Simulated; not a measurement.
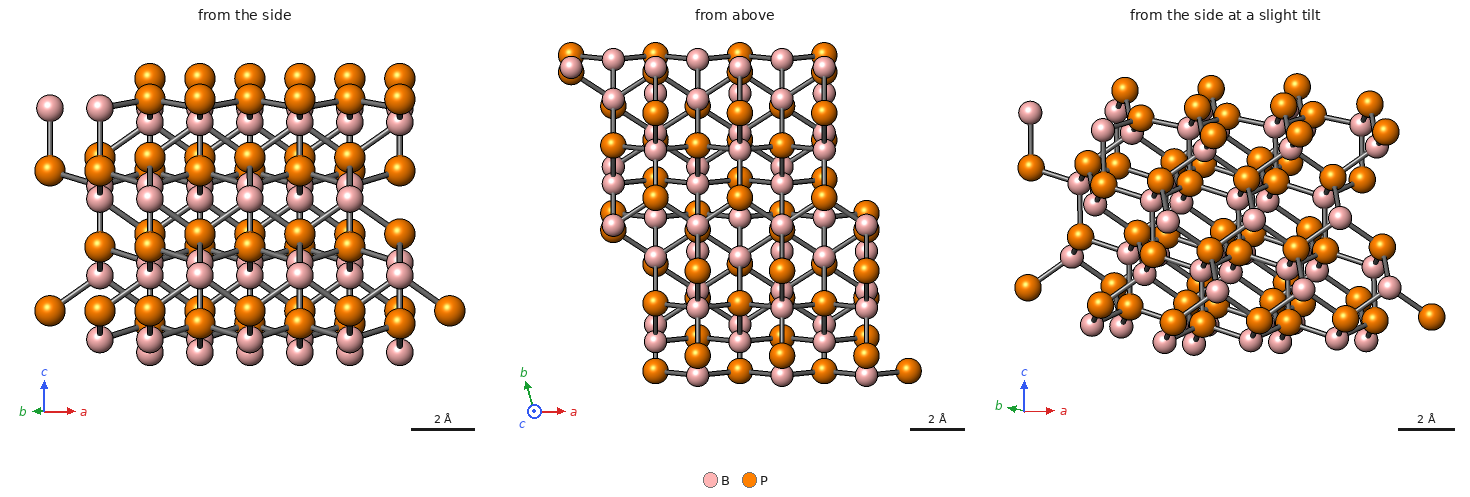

A ball-and-stick picture of a periodic slab, seen from the side, from above and from the side at a slight tilt. The surface normal points up in side views; the vacuum is left out. 3×2 cells are drawn in the plane, with atoms at the edges repeated.

The cell holds 8 B, 8 P. The slab was cut from bulk BP (P6_3mc).

**How far apart are the outermost atoms along the normal?**

About 9 Å from the lowest to the highest atom.

**Which (hkl) is this?**

(1 0 1).

Level of theory and settings: DFT PBEsol, scalar-relativistic, plane waves, PAW, plane-wave cutoff 420 eV, 9×5×1 k-mesh, Gaussian smearing of 0.05 eV, no spin polarisation.

**State the work functions.**

5.58 eV at the top and 5.46 eV at the bottom.

Its origin is a structure listed in the Materials Project, from which, or from its relaxed cell, a slab was cut. The atoms were relaxed in a fixed cell with DFT PBEsol, scalar-relativistic, plane waves, PAW, but for eight held in place.

Some atoms were held in place while the others relaxed, and force components of up to 2.9 eV/Å remain on the held ones.

A run of the PBEsol relaxation behind this (16 atoms in its input) took 5.3 min (wall time) on 2 threads of Intel Xeon at 2.5 GHz (Skylake/Cascade Lake), with a peak memory of 0.92 GiB. The host was shared, so the time is rough. The program was a development build.
